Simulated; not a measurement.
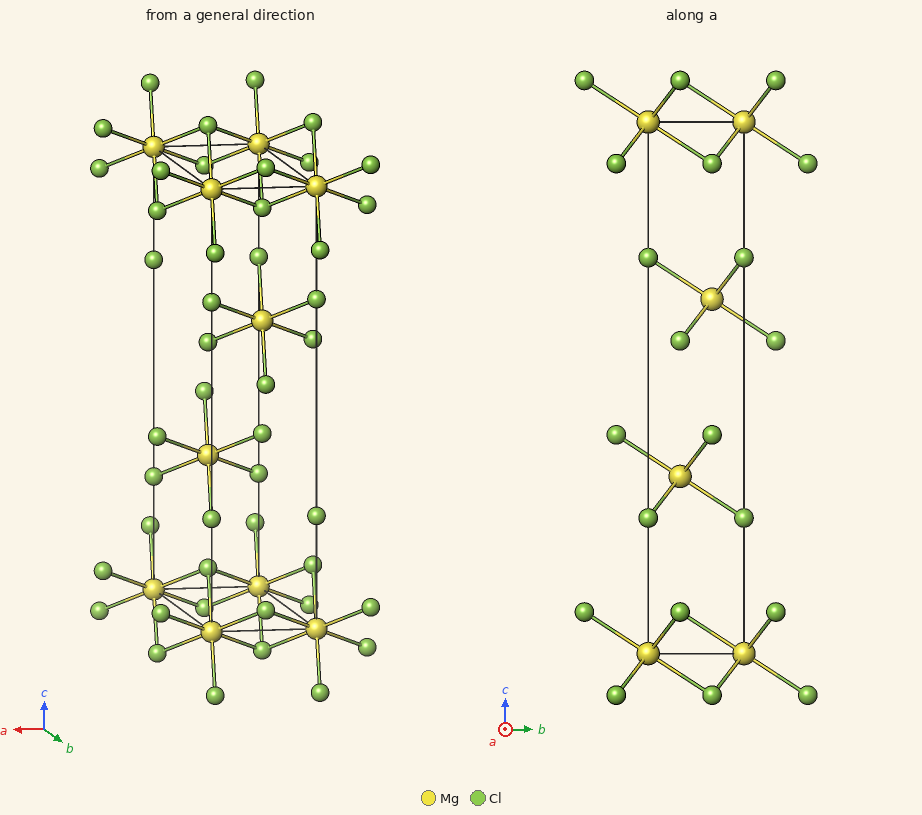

We look at a ball-and-stick model of the crystal from a general direction and along the a axis. One conventional unit cell is framed, with atoms on its boundary repeated. A few atoms beyond the faces are included.

Cell parameters: a = 3.64 Å, b = 3.64 Å, c = 17.50 Å, α = 90.00°, β = 90.00°, γ = 120.00°.

Sticks mark Cl–Mg up to 3.16 Å (cut-off distances).

The composition is MgCl2.

**To which lattice type does it belong?**

Rhombohedral (trigonal R) lattice; the crystal system is trigonal.

**Which of the 230 space groups is it?**

R-3m (No. 166), with Mg on 3a and Cl on 6c.

**Describe the coordination of Mg.**

Each Mg has six Cl in an octahedral arrangement at about 2.5 Å.

**What is the coordination of Cl?**

Each Cl has three Mg in a trigonal pyramidal arrangement at about 2.5 Å.

**Describe the connectivity.**

The contacts within bonding distance build MgCl2 layers parallel to (001).

The initial geometry was a structure based on an entry of the Crystallography Open Database. The cell was then strained or its atoms displaced on purpose. It was the input of a calculation with the program.

Cost: the PBE+D3(BJ) single point behind this (3 atoms in its input) needed 5.3 s of wall time on 2 threads (processor not recorded). The command was `dft run input.yaml --threads 2 --pin off --max-ram 6144MiB --backend cpu --events-out ev --progress --plain --runs-dir out`. The program was a development build.
